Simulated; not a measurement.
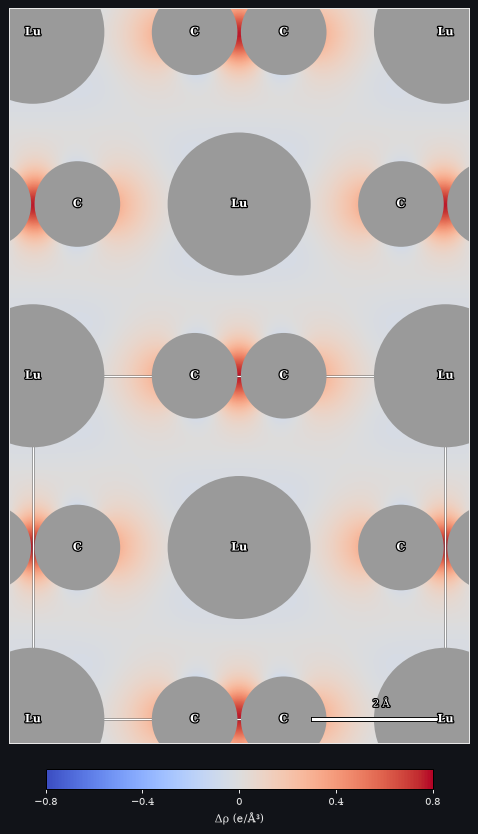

Figure 1: LuC$_{2}$. Bonding charge density, ρ(crystal) − Σ ρ(neutral atoms): a map on the (110) plane of the conventional cell, with grey discs over the atomic cores. Cores are masked to 1.0 Å (Lu) and 0.6 Å (C).

Space group I4/mmm. The cell comes from a database of computed structures, not from a measurement.

All numbers below come from DFT PBE, scalar-relativistic, plane waves, PAW.

Core electrons are frozen (PAW), so the fields are smoothed inside the atomic spheres.

What does the deformation density say about the bonding?

Answer. C–C (1.31 Å): Δρ is +0.77 e/Å³ at the midpoint, where it peaks: a build-up of bond charge. C–Lu (2.38 Å): Δρ is +0.05 e/Å³ at the midpoint (close to a masked core, so read it with care). Lu–Lu (3.57 Å): Δρ is −0.04 e/Å³ at the midpoint (this contact isn't in the plane drawn). Over the whole cell, outside the masked cores, the largest gain lies in the shortest C–C contact, between the masked cores, and the largest loss, 0.06 e/Å³, lies 1.2 Å from a lutetium nucleus. The rearranged charge, half the integral of |Δρ|, is about 0.23 e an atom.

The run behind this (3 atoms in its input) needed 39 s of wall time on one thread of Arm Neoverse V1, with a peak memory of 0.42 GiB. Launch command: `dft run input.yaml --threads 1 --pin off --max-ram 2560MiB --backend cpu --events-out ev --progress --plain --runs-dir out`. The host was shared, and the program was a development build.
